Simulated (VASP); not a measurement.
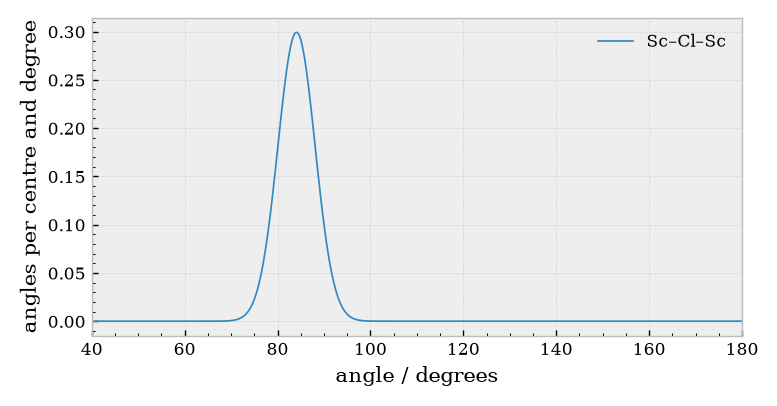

Bond-angle distributions computed from the structure of ScCl; each angle is a Gaussian of σ = 4.0°. Bonds counted: Cl–Sc up to 3.32 Å. Basis of the simulation: an entry of the Crystallography Open Database, as set up for an electronic-structure calculation.

Give the groups of angles for each curve.

Sc–Cl–Sc: 84° (3 per centre)

The structure has space group R-3m (No. 166); other forms of this composition would give other results.

Cost: the PBE single point behind this (4 atoms in its input) needed 31 min of wall time on one MPI rank of AMD EPYC 7R43 (Zen 3). Command: `mpirun -np 1 vasp_std > vasp.out`. The host was shared with other jobs.
